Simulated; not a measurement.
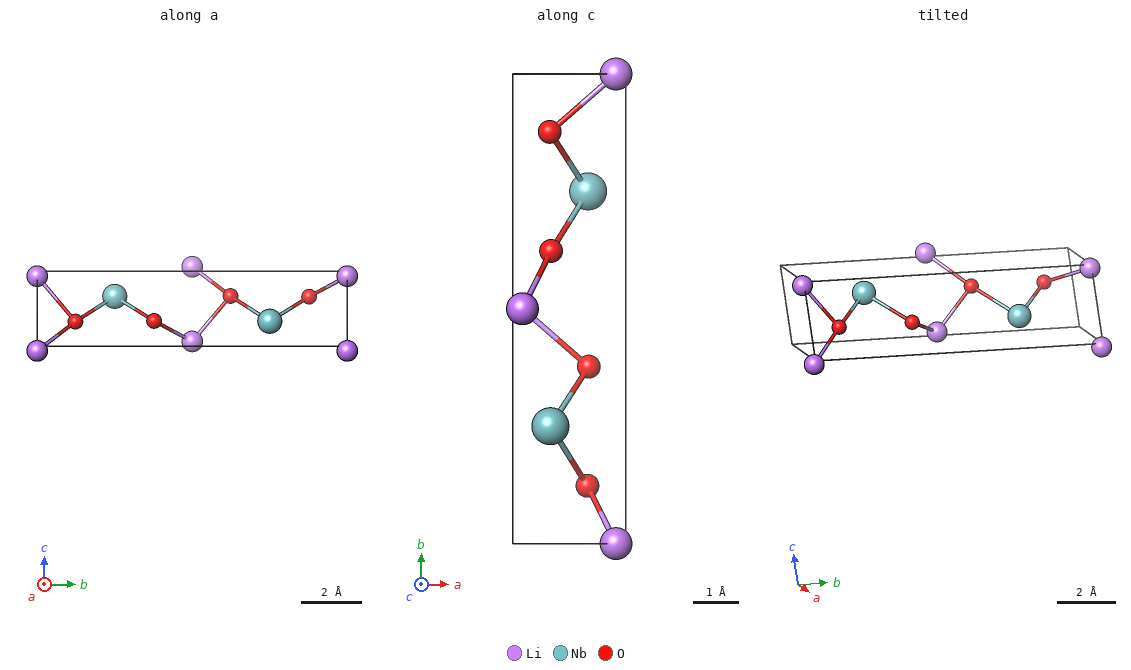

The crystal in a ball-and-stick representation, seen along the a axis, along the c axis and slightly off an axis. The parallelepiped is the conventional unit cell.

Cell constants: a = 2.90 Å, b = 10.44 Å, c = 2.90 Å, α = 90.00°, β = 120.00°, γ = 90.00°.

Bond cut-offs: Li–O up to 2.49 Å, Nb–Nb up to 3.02 Å, Nb–O up to 2.68 Å (cut-off distances).

Work out the formula from the picture.

LiNbO2. The cell holds 2 Li, 2 Nb, 4 O, counting shared atoms by their share.

Which space group does it belong to?

P2_1 (No. 4), with Li on 2a, Nb on 2a, O on 2a and O on 2a.

How far does the bonding extend?

With all bonds counted the structure is a three-dimensional framework. Leaving out the bonds to Li, what remains is NbO2 layers parallel to (010).

It goes back to a structure as deposited in the Crystallography Open Database. The cell was then strained or its atoms displaced on purpose. It was run through an electronic-structure code as a DFT input.

The r2SCAN single point behind this (8 atoms in its input) took 66 s of wall time on 2 threads of Intel Xeon Platinum 8259CL (Skylake/Cascade Lake), with a peak memory of 0.96 GiB. The host was shared, so the time is rough. The program was a development build.
